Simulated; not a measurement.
Cell and atoms:

```xyz
12
Lattice="4.5445 0.0000 0.0000 0.0000 5.5139 0.0000 0.0000 0.0000 4.8945" Properties=species:S:1:pos:R:3 pbc="T T T"
Ti    0.0000    0.9684    1.2236
Ti    2.2722    1.7885    3.6709
Ti    0.0000    4.5455    3.6709
Ti    2.2722    3.7254    1.2236
O     1.2320    2.1050    2.0513
O     1.0402    0.6520    4.4986
O     3.5042    0.6520    2.8433
O     3.3125    2.1050    0.3960
O     3.3125    3.4089    2.8433
O     3.5042    4.8619    0.3960
O     1.0402    4.8619    2.0513
O     1.2320    3.4089    4.4986
```

Before looking at a picture, describe the arrangement of atoms.

The solid is TiO₂. The symmetry is that of Pbcn (No. 60), on a primitive orthorhombic lattice. Content of the cell: 4 Ti, 8 O (Z = 4). The polyhedra are TiO6 octahedra; they share corners and edges. Each Ti is bonded to six O in a distorted octahedral arrangement at 1.87 to 2.10 Å. Around each O lie three Ti at 1.87 to 2.10 Å. Some metal-metal contacts may not be counted. The bonds build a three-dimensional framework.

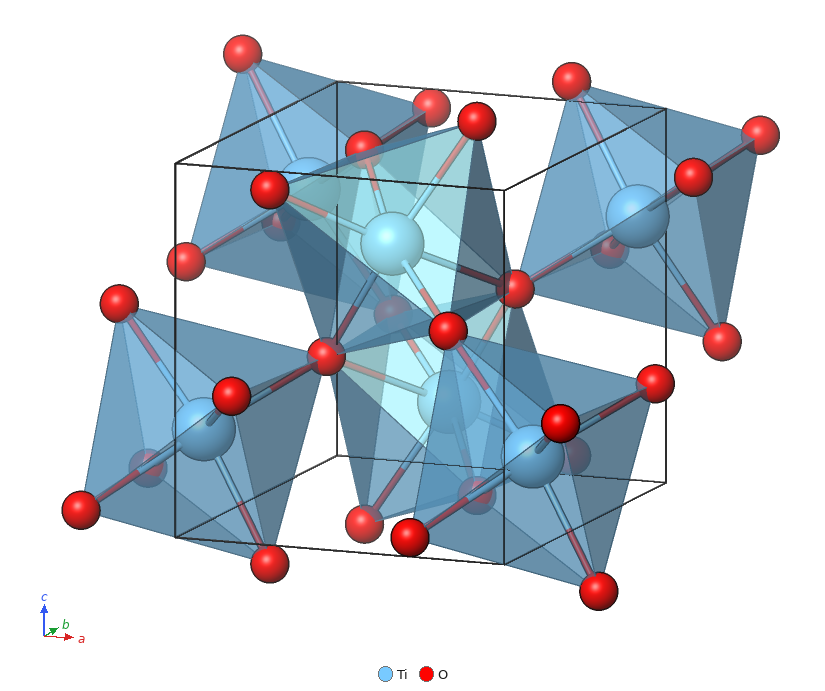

View slightly off an axis, drawn as a polyhedral model. The wireframe shows the conventional unit cell. A few atoms beyond the faces are included. Colours: titanium blue, oxygen red.

It goes back to a structure as deposited in the Crystallography Open Database. The geometry was optimised with DFT r2SCAN, scalar-relativistic, plane waves, PAW.

Cost: the r2SCAN cell relaxation behind this (12 atoms in its input) took 48 s on 2 threads of Intel Xeon Platinum 8375C (Ice Lake), with a peak memory of 0.88 GiB. Launch command: `dft run input.yaml --threads 2 --pin off --max-ram 5120MiB --backend cpu --events-out ev --progress --plain --runs-dir out`. The host was shared, so the time is rough. The program was a development build.
